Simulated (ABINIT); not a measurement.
Run report: InSe, oneshot calculation (part 1 of 2)

System: InSe (R3m, 4 atoms in the cell).
Method: Kohn-Sham DFT of a periodic cell, LDA, PseudoDojo NC SR LDA v0.4.1 standard (ABINIT 10.8.3).

The structure derives from an entry of the Crystallography Open Database. The run did not end well.

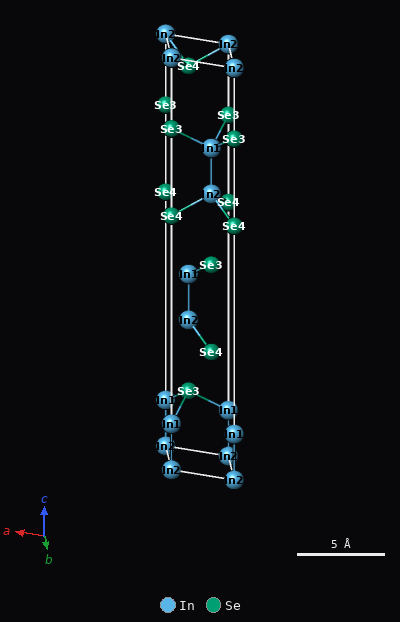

**Figure 1.** The structure (ball-and-stick view of the cell 3 times as large as that of the calculation, set on its symmetry axes, seen at an oblique angle; atoms are numbered from 1 in the order of the input). An atom can appear more than once, as a periodic image.

**Input file**
```
# Datasets
ndtset 3

# Pseudopotentials
pp_dirpath "./"
pseudos "In.upf, Se.upf"

# Structure
acell 8.7502533297 8.7502533297 8.7502533297 Angstrom
rprim
     0.2285648112     0.1319619553     0.9645435031
    -0.2285648112     0.1319619553     0.9645435031
     0.0000000000    -0.2639239105     0.9645435031
ntypat 2
znucl 49 34
natom 4
typat 1 1 2 2
xred
   0.8886000000   0.8886000000   0.8886000000
            0.0            0.0            0.0
   0.1719000000   0.1719000000   0.1719000000
   0.3835000000   0.3835000000   0.3835000000

# Plane-wave basis
ecut 40.0

# k points
kptopt 1
ngkpt 5 5 5
nshiftk 1
shiftk 0.0 0.0 0.0
istwfk *1

# Exchange and correlation
ixc 7

# Bands and occupations
occopt 1

# SCF cycle
nstep 80
diemac 6.0

# Output
iomode 3
prteig 0
prtebands 0

# Dataset 1: ground state
nband1 29
tolvrs1 1.0e-12
prtden1 1
prtwf1 0

# Dataset 2: empty bands at fixed density
iscf2 -2
getden2 1
nband2 41
nbdbuf2 4
tolwfr2 1.0e-12
nstep2 120
prtden2 0

# Dataset 3: self-energy
optdriver3 4
getwfk3 2
nband3 37
ecutsigx3 40.0
ecutwfn3 40.0
symsigma3 1
gwcalctyp3 15
ixc_sigma3 41
getden3 1
fftgw3 01
gw_qprange3 -33
```

Command:
```bash
mpirun --bind-to none -np 4 abinit run.abi > log 2>&1
```

**The program's output**
```
.Version 10.8.3 of ABINIT
 DATASET    1 : space group R3 m (#160); Bravais hR (rhombohedral)
================================================================================
 Values of the parameters that define the memory need for DATASET  1.
     intxc =       0    ionmov =       0      iscf =       7    lmnmax =       6
     lnmax =       6     mgfft =      96  mpssoang =       3    mqgrid =    3001
     natom =       4  nloc_mem =       1    nspden =       1   nspinor =       1
    nsppol =       1      nsym =       6    n1xccc =    2501    ntypat =       2
    occopt =       1   xclevel =       1
       mpw =        9555          nfft =      884736          nkpt =          19
================================================================================
================================================================================

 DATASET    2 : space group R3 m (#160); Bravais hR (rhombohedral)
================================================================================
 Values of the parameters that define the memory need for DATASET  2.
     intxc =       0    ionmov =       0      iscf =      -2    lmnmax =       6
     lnmax =       6     mgfft =      96  mpssoang =       3    mqgrid =    3001
     natom =       4  nloc_mem =       1    nspden =       1   nspinor =       1
    nsppol =       1      nsym =       6    n1xccc =    2501    ntypat =       2
    occopt =       1   xclevel =       1
       mpw =        9555          nfft =      884736          nkpt =          19
================================================================================
================================================================================

 DATASET    3 : space group R3 m (#160); Bravais hR (rhombohedral)
================================================================================
 Values of the parameters that define the memory need for DATASET  3.
     intxc =       0    ionmov =       0      iscf =       7    lmnmax =       6
     lnmax =       6     mgfft =      96  mpssoang =       3    mqgrid =    3001
     natom =       4  nloc_mem =       1    nspden =       1   nspinor =       1
    nsppol =       1      nsym =       6    n1xccc =    2501    ntypat =       2
    occopt =       1   xclevel =       2
       mpw =        9555          nfft =      884736          nkpt =          19
================================================================================
================================================================================

--------------------------------------------------------------------------------
------------- Echo of variables that govern the present computation ------------
--------------------------------------------------------------------------------
 -outvars: echo values of preprocessed input variables --------
            acell      1.6535582325E+01  1.6535582325E+01  1.6535582325E+01 Bohr
              amu      1.14820000E+02  7.89600000E+01
           diemac      6.00000000E+00
             ecut      4.00000000E+01 Hartree
         ecutsigx1     0.00000000E+00 Hartree
         ecutsigx2     0.00000000E+00 Hartree
         ecutsigx3     4.00000000E+01 Hartree
          ecutwfn1     0.00000000E+00 Hartree
          ecutwfn2     0.00000000E+00 Hartree
          ecutwfn3     4.00000000E+01 Hartree
            fftgw1         21
            fftgw2         21
            fftgw3          1
           getden1          0
           getden2          1
           getden3          1
           getwfk1          0
           getwfk2          0
           getwfk3          2
        gwcalctyp1          0
        gwcalctyp2          0
        gwcalctyp3         15
       gw_qprange1          0
       gw_qprange2          0
       gw_qprange3        -33
             iscf1          7
             iscf2         -2
             iscf3          7
              ixc           7
        ixc_sigma1          1
        ixc_sigma2          1
        ixc_sigma3         41
           jdtset        1    2    3
                       outvar_i_n : Printing only first  50 k-points.
         kptrlatt        5    0    0      0    5    0      0    0    5
          kptrlen      3.77945225E+01
            natom           4
            nband1         29
            nband2         41
            nband3         37
          nbandhf          29
           nbdbuf1          0
           nbdbuf2          4
           nbdbuf3          0
           ndtset           3
            ngfft          96      96      96
             nkpt          19
           nkpthf         125
          npwsigx1          0
          npwsigx2          0
          npwsigx3       9555
            nstep1         80
            nstep2        120
            nstep3         80
             nsym           6
           ntypat           2
        optdriver1          0
        optdriver2          0
        optdriver3          4
           prtden1          1
           prtden2          0
           prtden3          1
        prtebands           0
           prteig           0
            prtwf1          0
            prtwf2          1
            prtwf3          1
            rprim      2.2856481120E-01  1.3196195530E-01  9.6454350310E-01
                      -2.2856481120E-01  1.3196195530E-01  9.6454350310E-01
                       0.0000000000E+00 -2.6392391050E-01  9.6454350310E-01
          spgroup         160
           tolvrs1     1.00000000E-12
           tolvrs2     0.00000000E+00
           tolvrs3     0.00000000E+00
           tolwfr1     0.00000000E+00
           tolwfr2     1.00000000E-12
           tolwfr3     0.00000000E+00
            typat      1  1  2  2
          usefock1          0
          usefock2          0
          usefock3          1
           xangst     -3.2663305907E-16  7.7754735294E-10  2.2499351999E+01
                       0.0000000000E+00  0.0000000000E+00  0.0000000000E+00
                      -2.1835632524E-17  1.5041685282E-10  4.3525079998E+00
                       8.5028900183E-18  3.3557216603E-10  9.7102199996E+00
            xcart     -6.1724702531E-16  1.4693515470E-09  4.2517613289E+01
                       0.0000000000E+00  0.0000000000E+00  0.0000000000E+00
                      -4.1263365256E-17  2.8424665655E-10  8.2250480805E+00
                       1.6068133413E-17  6.3413948928E-10  1.8349656422E+01
             xred      8.8860000000E-01  8.8860000000E-01  8.8860000000E-01
                       0.0000000000E+00  0.0000000000E+00  0.0000000000E+00
                       1.7190000000E-01  1.7190000000E-01  1.7190000000E-01
                       3.8350000000E-01  3.8350000000E-01  3.8350000000E-01
            znucl       49.00000   34.00000

================================================================================

 chkinp: Checking input parameters for consistency, jdtset=   1.

 chkinp: Checking input parameters for consistency, jdtset=   2.

 chkinp: Checking input parameters for consistency, jdtset=   3.

================================================================================
== DATASET  1 ==================================================================

--- !DatasetInfo
iteration_state: {dtset: 1, }
dimensions: {natom: 4, nkpt: 19, mband: 29, nsppol: 1, nspinor: 1, nspden: 1, mpw: 9555, }
cutoff_energies: {ecut:  40.0, pawecutdg:  -1.0, }
electrons: {nelect:   5.80000000E+01, charge:   0.00000000E+00, occopt:   1.00000000E+00, tsmear:   1.00000000E-02, }
meta: {optdriver: 0, ionmov: 0, optcell: 0, iscf: 7, paral_kgb: 0, }
...

 Exchange-correlation functional for the present dataset will be:
  LDA: Perdew-Wang 92 LSD fit to Ceperley-Alder data - ixc=7
  J.P.Perdew and Y.Wang, PRB 45, 13244 (1992)

 Real(R)+Recip(G) space primitive vectors, cartesian coordinates (Bohr,Bohr^-1):
 R(1)=  3.7794523  2.1820678 15.9492885  G(1)=  0.1322943  0.0763802  0.0208996
 R(2)= -3.7794523  2.1820678 15.9492885  G(2)= -0.1322943  0.0763802  0.0208996
 R(3)=  0.0000000 -4.3641355 15.9492885  G(3)=  0.0000000 -0.1527603  0.0208996
 Unit cell volume ucvol=  7.8920470E+02 bohr^3
 Angles (23,13,12)=  2.64251818E+01  2.64251818E+01  2.64251818E+01 degrees

 getcut: wavevector=  0.0000  0.0000  0.0000  ngfft=  96  96  96
         ecut(hartree)=     40.000   => boxcut(ratio)=   2.03919

--- Pseudopotential description ------------------------------------------------
- pspini: atom type   1  psp file is ./In.upf
  49.00000  13.00000  180309                  znucl, zion, pspdat
12 -1012 2 -1 1894                            pspcod,pspxc,lmax,lloc,mmax
     nproj     2     2     2

- pspini: atom type   2  psp file is ./Se.upf
  34.00000  16.00000  180309                  znucl, zion, pspdat
12 -1012 2 -1 1198                            pspcod,pspxc,lmax,lloc,mmax
     nproj     2     2     2

   6.21987793E+03                                ecore*ucvol(ha*bohr**3)
--------------------------------------------------------------------------------

================================================================================

--- !BeginCycle
iteration_state: {dtset: 1, }
solver: {iscf: 7, nstep: 80, nline: 4, wfoptalg: 0, }
tolerances: {tolvrs: 1.00E-12, }
...

     iter   Etot(hartree)      deltaE(h)  residm     vres2
 ETOT  1  -364.94914111200    -3.649E+02 1.445E+00 8.655E+04
 ETOT  2  -371.91926323099    -6.970E+00 1.056E-01 2.555E+05
 ETOT  3  -374.56440439855    -2.645E+00 6.120E-02 1.426E+04
 ETOT  4  -374.74258728231    -1.782E-01 1.022E-02 1.027E+04
 ETOT  5  -374.82081989179    -7.823E-02 9.735E-04 5.868E+03
 ETOT  6  -374.88409289608    -6.327E-02 3.317E-04 2.649E+03
 ETOT  7  -374.92126408896    -3.717E-02 1.677E-04 4.392E+02
 ETOT  8  -374.92812367835    -6.860E-03 7.664E-05 2.560E+01
 ETOT  9  -374.92850407095    -3.804E-04 1.801E-05 7.781E-01
 ETOT 10  -374.92852518244    -2.111E-05 1.531E-06 2.297E-02
 ETOT 11  -374.92852548660    -3.042E-07 9.215E-07 2.464E-03
 ETOT 12  -374.92852552316    -3.657E-08 1.075E-07 3.413E-05
 ETOT 13  -374.92852552830    -5.140E-09 7.292E-08 6.729E-06
 ETOT 14  -374.92852552968    -1.375E-09 8.267E-09 2.774E-06
 ETOT 15  -374.92852553009    -4.122E-10 6.130E-09 6.304E-07
 ETOT 16  -374.92852553021    -1.169E-10 6.598E-10 2.472E-07
 ETOT 17  -374.92852553025    -3.911E-11 4.688E-10 2.618E-08
 ETOT 18  -374.92852553026    -1.739E-11 5.680E-11 2.415E-08
 ETOT 19  -374.92852553023     3.467E-11 3.696E-11 4.764E-10
 ETOT 20  -374.92852553027    -3.746E-11 4.877E-12 2.571E-11
 ETOT 21  -374.92852553024     2.262E-11 3.277E-12 1.824E-10
 ETOT 22  -374.92852553021     3.052E-11 4.043E-13 2.611E-11
 ETOT 23  -374.92852553023    -1.467E-11 2.696E-13 5.215E-13

 At SCF step   23       vres2   =  5.21E-13 < tolvrs=  1.00E-12 =>converged.

 Cartesian components of stress tensor (hartree/bohr^3)
  sigma(1 1)=  3.53509735E-05  sigma(3 2)= -3.46329830E-13
  sigma(2 2)=  3.53509746E-05  sigma(3 1)=  0.00000000E+00
  sigma(3 3)=  8.62880461E-05  sigma(2 1)=  0.00000000E+00
```
